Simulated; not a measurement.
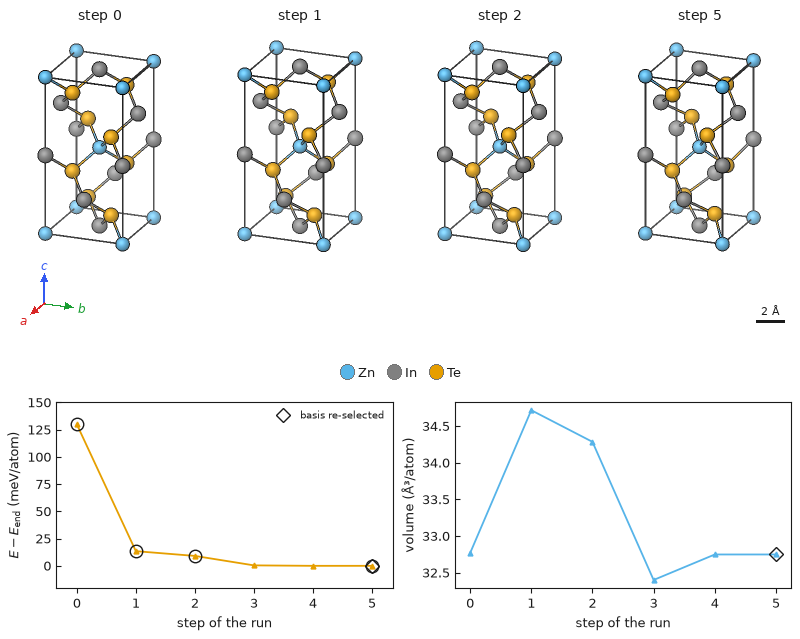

Frames of a relaxation of a crystal of ZnIn$_{2}$Te$_{4}$ (set up in I-4) (coarse preliminary run), marked on the history of the run. The picture is a ball-and-stick view of the conventional cell (2 times the calculation's cell), seen from a free direction. Lengths and directions refer to the drawn axes.

Method: DFT PBEsol, scalar-relativistic, plane waves, PAW.

The input:
```yaml
crystal:
  lattice:
    - [-3.061, 3.061, 6.12]
    - [3.061, -3.061, 6.12]
    - [3.061, 3.061, -6.12]
  atoms:
    - { symbol: Zn, position: [0.0, 0.0, 0.0] }
    - { symbol: In, position: [0.5, 0.5, 0.0] }
    - { symbol: In, position: [0.75, 0.25, 0.5] }
    - { symbol: Te, position: [0.375, 0.375, 0.5] }
    - { symbol: Te, position: [0.625, 0.125, 0.0] }
    - { symbol: Te, position: [0.875, 0.875, 0.5] }
    - { symbol: Te, position: [0.125, 0.625, 0.0] }
basis:
  ecutwfc: 420
kpoints:
  mp_grid: { grid: [6, 6, 6] }
hamiltonian:
  xc: pbesol
scf:
  occupations: { method: gaussian, width: 0.1 }
output:
  forces: true
  stress: true
  eigenvalues: true
relax:
  adjacent_minimum: "off"
  f_tol: 0.05
  max_steps: 80
  cell: { stress_tol: 0.5 }
```

Run as
```bash
dft run input.yaml --threads 4 --pin off --max-ram 9216MiB --backend cpu --events-out ev --progress --plain --runs-dir out
```

Describe the path.

The largest moves relative to the cell, 0.30 Å, are those of Te4, Te5, Te6 and Te7. Te6 goes roughly along [−2 3 1]. In and Zn stay in place. Cell: a = b 6.122 → 6.104 Å (−0.3 %), c 12.240 → 12.305 Å (+0.5 %). Volume −0.1 %. Near-neighbour distances that change, for instance: In2–Te4 2.651 → 2.805 Å. Bond angles that change, for instance: Te4–In3–Te6 109.5° → 118.8°, In2–Te6–In3 109.5° → 101.0°, Te4–Zn1–Te6 109.5° → 103.2°. The space group stays I-4 (No. 82). Over 4 accepted moves (5 points after the start) the energy falls by 130 meV per atom. Largest force component: 1.6 eV/Å at the start, 0.0065 eV/Å at the end. The pressure goes from 5.28 to −0.02 GPa. At 1 point the geometry stayed and the basis and grid were re-selected for the new cell (energy shift of less than 0.05 meV per atom at most each time). The run took roughly 4 core-minutes on a shared host. From step 0 to 1: Te atoms move most (0.20 Å), volume +6.0 %, energy −116 meV per atom. From step 1 to 2: Te atoms move most (0.02 Å), volume −1.2 %, energy −4.4 meV per atom. From step 2 to 5: Te atoms move most (0.10 Å), volume −4.5 %, energy −9.1 meV per atom.

| step | E − E(0), meV/atom | largest force component, eV/Å | pressure, GPa | volume, Å³/atom | note |
| --- | --- | --- | --- | --- | --- |
| 0 | 0.00 | 1.6378 | 5.28 | 32.767 |  |
| 1 | -116.44 | 0.1499 | -0.78 | 34.718 |  |
| 2 | -120.81 | 0.1412 | -0.57 | 34.286 |  |
| 3 | -129.49 | 0.0575 | 0.18 | 32.401 |  |
| 4 | -129.92 | 0.0065 | -0.01 | 32.749 |  |
| 5 | -129.91 | 0.0065 | -0.02 | 32.749 | same geometry, new basis |
